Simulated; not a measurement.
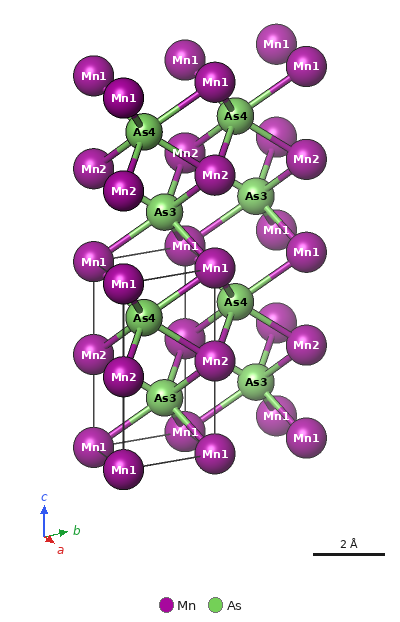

**Figure 1.** The structure (ball-and-stick view of the cell of the calculation, repeated 1 × 2 × 2, seen slightly off an axis; atoms are numbered from 1 in the order of the input).

## Phonon calculation, with input and output: MnAs (part 1 of 2)

MnAs (4 atoms in the cell), computed with DFT, PBEsol, plane waves, PAW, spin-polarised.

The structure derives from an entry of the Crystallography Open Database. Figures and captions count atoms from 1; the log counts them from 0 in places.

**Input file**
```yaml
crystal:
  lattice:
    - [3.57076370498, 0.0, 0.0]
    - [-1.78538185249, 3.09237207943, 0.0]
    - [0.0, 0.0, 5.33629124353]
  atoms:
    - { symbol: Mn, position: [0.0, 0.0, 0.0], spin: 2.4 }
    - { symbol: Mn, position: [0.0, 0.0, 0.5], spin: 2.4 }
    - { symbol: As, position: [0.333333333333, 0.666666666667, 0.25] }
    - { symbol: As, position: [0.666666666667, 0.333333333333, 0.75] }
magnetization:
  spin_polarized: true
kpoints:
  mp_grid: { grid: [10, 10, 6] }
scf:
  occupations: { method: fermi_dirac, width: 0.1 }
hamiltonian:
  xc: pbesol
  pseudopotentials: { kind: paw }
phonons:
  supercell: [1, 1, 1]
basis:
  ecutwfc: "25.7 Ry"
  xc_grid: 4
```

Run as:
```bash
dft run input.yaml --threads 2 --pin off --max-ram 8192MiB --backend cpu --events-out ev --progress --plain --runs-dir out
```

**The program's output**
```
Warning: basis.ecutwfc = 349.6663132609458 eV is below the records' recommended 420 eV, and the density's cutoff is lower with it unless basis.ecutrho_ratio is high enough to keep the records' density cutoff: compare with a run at a higher cutoff
Engine: dft, aarch64-unknown-linux-gnu
Pseudopotentials: kind: paw
Pseudopotential: Mn, paw, valence charge 15, recommended cutoff 420 eV (normal), Mn.paw
Pseudopotential: As, paw, valence charge 15, recommended cutoff 420 eV (normal), As.paw
Functional definition: PBEsol
  exchange = pbesol_x
  correlation = pbesol_c
Crystal: 4 atoms, lattice volume = 58.924 Å³
Basis set: ecut = 349.6663132609458 eV, 893 PW (Γ), exchange–correlation on 96×96×144 points (64 copies of the dense FFT grid, shifted against one another)
Bands: 39, of which v1, the nominal top of the filled ones, is band 30 counted from 1 (29 counted from 0)
Symmetry: 24 space group operations
Space group: P63/mmc (ITA 194), of the structure as read, at distance tolerance 3.9e-5 Å
Magnetic group: BNS 194.263 (UNI 1493), of the structure as read, at distance tolerance 3.9e-5 Å
k-points: 56 of 600
Non-local potential: Mn, projectors of the file, l = 0: 3, l = 1: 2, l = 2: 3, l = 3: 1
Non-local potential: As, projectors of the file, l = 0: 2, l = 1: 2, l = 2: 3, l = 3: 1
PAW form: soft (Blöchl's): semilocal exchange-correlation on the pseudo side does not see the compensation charge
PAW frozen core: Mn, regenerated for the run's functional, and the local potential with it (the file was generated under x = pbe(κ = 0.804, μ = 0.2195149727645171), c = pbe(β = 0.06672455060314922))
PAW frozen core: As, regenerated for the run's functional, and the local potential with it (the file was generated under x = pbe(κ = 0.804, μ = 0.2195149727645171), c = pbe(β = 0.06672455060314922))
PAW one-centre angular grid: Mn, 590 points (default); XC on 64 Gauss nodes
PAW one-centre angular grid: As, 590 points (default); XC on 64 Gauss nodes
Initial density: superposition of atomic densities (chi_scale 0.1, normalization cell)
Starting moments: Σ|m| = 4.8 μB on 2 of 4 sites
Initial wavefunctions: pseudopotential atomic-orbital guess
Functional: x = pbesol(κ = 0.804, μ = 0.12345679012345678), c = pbesol(β = 0.046)
SCF 1 converged in 13 iterations: F = -17364.462393 eV  dr2 = 8.04e-9
  greatest PAW one-centre occupation: 1.002 electrons in one spin orbital (limit 2), on the Mn atom at site 1 (counted from 0), in its partial waves of l = 1
a single point of the input's cell can leave the moments in the input for a lower state (scf.lower_state_search): this run first made a single point of its cell. This run's own SCFs start from the density of the state that the single point found, with the moments in the input. The single point stayed on the moments in the input.
Initial density: read from a saved state, or passed on in memory by an earlier SCF of this step, an earlier step, the calling program or the single point that the run made first
Stability of the state it starts from, as read at its close in the collinear treatment: not read negative (Ritz values of 1 − χ₀K, real part plus size of imaginary part, from 0.95 to 1.1, by its mixing steps under the symmetry group of the SCF that read it); its run was given moments
Starting moments: Σ|m| = 4.8 μB on 2 of 4 sites; this step starts from the density that it was given
iter 1 solved again at ethr=2.12e-8 eV; its pass at ethr=3.10e-3 eV (dr2=1.27e-5 eV) is discarded
SCF iter   1: F=—  HF=-17364.462398 eV  |F-HF|=—  |Δ(HF+E_count)|=         —  Δρ=7.76e-7 (↑7.76e-7 ↓7.20e-7)  dr2=8.17e-10  dr2_m=1.20e-10  M=4.820 μB ∫|m|=5.342 μB  β_m=0.65  ethr=2.12e-8  ⟨swp⟩=3.2  Hψ=27251  notcnv=0
eigensolver tolerance schedule: the retry pair's looser diagonalisation over-reported the residual by 15553.76 of it (diagonalisation noise at 0.12 of the residual, at the tolerance the schedule requests for it); recorded, not acted on — ethr = c·dr2/N_el stays at c = 1.0e-1
preconditioner: auto → none  [metal: Δε(μ)=0.021 eV  Ē_g=7.945 eV  σ=0.100 eV  W_gap=0.05  n_scr=2 (ndim 8)  ℏωp=23.7 eV  f_vac=0.000  D(μ)=2.99/eV (n_scr^D=22)]
SCF iter   2: F=—  HF=-17364.462393 eV  |F-HF|=—  |Δ(HF+E_count)|=   4.69e-6  Δρ=1.45e-6 (↑1.45e-6 ↓5.73e-7)  dr2=1.87e-9  dr2_m=1.11e-10  M=4.820 μB ∫|m|=5.342 μB  β_m=0.30  ethr=1.36e-12  ⟨swp⟩=3.0  Hψ=9658  notcnv=0
SCF iter   3: F=—  HF=-17364.462393 eV  |F-HF|=—  |Δ(HF+E_count)|=  4.73e-11  Δρ=5.06e-7 (↑2.56e-7 ↓5.06e-7)  dr2=2.12e-10  dr2_m=2.65e-11  M=4.820 μB ∫|m|=5.342 μB  β_m=0.54  ethr=1.36e-12  ⟨swp⟩=2.0  Hψ=7469  notcnv=0
SCF iter   4: F=—  HF=-17364.462393 eV  |F-HF|=—  |Δ(HF+E_count)|=   1.16e-9  Δρ=7.44e-7 (↑7.44e-7 ↓4.03e-7)  dr2=4.47e-11  dr2_m=1.70e-10  M=4.820 μB ∫|m|=5.343 μB  β_m=0.77  ethr=1.00e-12  ⟨swp⟩=2.0  Hψ=7584  notcnv=0
SCF iter   5: F=—  HF=-17364.462393 eV  |F-HF|=—  |Δ(HF+E_count)|=  3.31e-10  Δρ=4.09e-7 (↑3.61e-7 ↓4.09e-7)  dr2=2.16e-10  dr2_m=6.23e-12  M=4.820 μB ∫|m|=5.343 μB  β_m=0.66  ethr=1.00e-12  ⟨swp⟩=2.4  Hψ=7616  notcnv=0
SCF iter   6: F=—  HF=-17364.462393 eV  |F-HF|=—  |Δ(HF+E_count)|=  4.00e-11  Δρ=2.96e-7 (↑2.96e-7 ↓2.03e-7)  dr2=6.97e-11  dr2_m=5.20e-12  M=4.820 μB ∫|m|=5.343 μB  β_m=0.83  ethr=1.00e-12  ⟨swp⟩=1.9  Hψ=5018  notcnv=0
SCF iter   7: F=-17364.462393 eV  HF=-17364.462393 eV  |F-HF|=7.28e-12  |Δ(HF+E_count)|=  1.46e-11  Δρ=1.10e-7 (↑8.73e-8 ↓1.10e-7)  dr2=1.34e-11  dr2_m=1.96e-12  M=4.820 μB ∫|m|=5.343 μB  ethr=1.00e-12  ⟨swp⟩=2.6  Hψ=13013  notcnv=0
SCF 2 converged in 7 iterations: F = -17364.462393 eV  dr2 = 1.34e-11
Symmetry: 2 space group operations
k-points: 172 of 600 (time reversal used)
Initial density: handed on by an earlier stage of this run
Initial wavefunctions: those handed on with the density
iter 1 solved again at ethr=2.66e-8 eV; its pass at ethr=3.10e-3 eV (dr2=1.59e-5 eV) is discarded
SCF iter   1: F=—  HF=-17364.462370 eV  |F-HF|=—  |Δ(HF+E_count)|=         —  Δρ=9.23e-5 (↑9.23e-5 ↓9.12e-5)  dr2=2.57e-5  dr2_m=8.80e-8  M=4.820 μB ∫|m|=5.343 μB  β_m=0.30  ethr=2.66e-8  ⟨swp⟩=2.1  Hψ=54321  notcnv=0  defer=3
preconditioner: auto → Kerker (q_TF=auto, 2.737 Å⁻¹)  [metal: Δε(μ)=0.015 eV  Ē_g=7.945 eV  σ=0.100 eV  W_gap=0.04  n_scr=22 (ndim 8)  ℏωp=23.7 eV  f_vac=0.000  D(μ)=2.99/eV (n_scr^D=22)]
spin=Collinear: Kerker preconditioning applied to the charge; magnetization (m = ρ↑ − ρ↓) channel mixes plain (no charge-response kernel on spin).
SCF iter   2: F=—  HF=-17364.462370 eV  |F-HF|=—  |Δ(HF+E_count)|=   1.73e-7  Δρ=7.05e-5 (↑7.05e-5 ↓6.94e-5)  dr2=1.66e-5  dr2_m=4.89e-8  M=4.820 μB ∫|m|=5.343 μB  β_m=0.65  ethr=2.66e-8  ⟨swp⟩=1.0  Hψ=13231  notcnv=0  defer=3
SCF iter   3: F=—  HF=-17364.462361 eV  |F-HF|=—  |Δ(HF+E_count)|=   8.74e-6  Δρ=1.09e-5 (↑1.02e-5 ↓1.09e-5)  dr2=2.72e-7  dr2_m=1.68e-9  M=4.820 μB ∫|m|=5.343 μB  β_m=0.68  ethr=2.66e-8  ⟨swp⟩=2.0  Hψ=17330  notcnv=0  defer=3
SCF iter   4: F=—  HF=-17364.462365 eV  |F-HF|=—  |Δ(HF+E_count)|=   4.00e-6  Δρ=2.14e-5 (↑1.65e-5 ↓2.14e-5)  dr2=1.05e-6  dr2_m=5.43e-9  M=4.820 μB ∫|m|=5.343 μB  β_m=0.68  ethr=4.53e-10  ⟨swp⟩=2.0  Hψ=20798  notcnv=0  defer=3
SCF iter   5: F=—  HF=-17364.462365 eV  |F-HF|=—  |Δ(HF+E_count)|=   2.14e-8  Δρ=1.55e-5 (↑1.20e-5 ↓1.55e-5)  dr2=5.58e-7  dr2_m=2.82e-9  M=4.820 μB ∫|m|=5.343 μB  β_m=0.56  ethr=4.53e-10  ⟨swp⟩=2.0  Hψ=15536  notcnv=0  defer=3
SCF iter   6: F=—  HF=-17364.462365 eV  |F-HF|=—  |Δ(HF+E_count)|=   2.42e-8  Δρ=6.11e-6 (↑4.72e-6 ↓6.11e-6)  dr2=9.04e-8  dr2_m=4.49e-10  M=4.820 μB ∫|m|=5.343 μB  β_m=0.72  ethr=4.53e-10  ⟨swp⟩=1.0  Hψ=13231  notcnv=0  defer=3
SCF iter   7: F=—  HF=-17364.462365 eV  |F-HF|=—  |Δ(HF+E_count)|=   5.25e-9  Δρ=1.47e-6 (↑1.21e-6 ↓1.47e-6)  dr2=6.15e-9  dr2_m=2.20e-11  M=4.820 μB ∫|m|=5.343 μB  β_m=0.86  ethr=1.51e-10  ⟨swp⟩=1.0  Hψ=13231  notcnv=0  defer=3
SCF iter   8: F=—  HF=-17364.462365 eV  |F-HF|=—  |Δ(HF+E_count)|=  3.27e-10  Δρ=9.12e-7 (↑9.12e-7 ↓7.12e-7)  dr2=1.41e-9  dr2_m=6.81e-12  M=4.820 μB ∫|m|=5.343 μB  β_m=0.63  ethr=1.03e-11  ⟨swp⟩=2.0  Hψ=14628  notcnv=0  defer=3
SCF iter   9: F=—  HF=-17364.462365 eV  |F-HF|=—  |Δ(HF+E_count)|=  2.11e-10  Δρ=1.72e-7 (↑1.66e-7 ↓1.72e-7)  dr2=7.81e-11  dr2_m=3.60e-13  M=4.820 μB ∫|m|=5.343 μB  β_m=0.73  ethr=2.34e-12  ⟨swp⟩=2.0  Hψ=15344  notcnv=0  defer=3
SCF iter  10: F=—  HF=-17364.462365 eV  |F-HF|=—  |Δ(HF+E_count)|=  2.18e-11  Δρ=7.46e-8 (↑6.32e-8 ↓7.46e-8)  dr2=1.33e-11  dr2_m=5.86e-14  M=4.820 μB ∫|m|=5.343 μB  β_m=0.86  ethr=1.00e-12  ⟨swp⟩=1.0  Hψ=13231  notcnv=0  defer=3
SCF iter  11: F=-17364.462365 eV  HF=-17364.462365 eV  |F-HF|=3.64e-12  |Δ(HF+E_count)|=  3.64e-12  Δρ=1.51e-8 (↑1.49e-8 ↓1.51e-8)  dr2=7.39e-13  dr2_m=1.29e-15  M=4.820 μB ∫|m|=5.343 μB  ethr=1.00e-12  ⟨swp⟩=4.1  Hψ=46724  notcnv=0
SCF 3 converged in 11 iterations: F = -17364.462365 eV  dr2 = 7.39e-13
  greatest PAW one-centre occupation: 1.002 electrons in one spin orbital (limit 2), on the Mn atom at site 0 (counted from 0), in its partial waves of l = 1
k-points: 208 of 600 (time reversal used)
iter 1 solved again at ethr=7.12e-9 eV; its pass at ethr=3.10e-3 eV (dr2=4.27e-6 eV) is discarded
```

The run behind this took 89 s on 2 threads of Arm Neoverse V1, with a peak memory of 0.84 GiB. The host was shared with other jobs. The program was a development build.
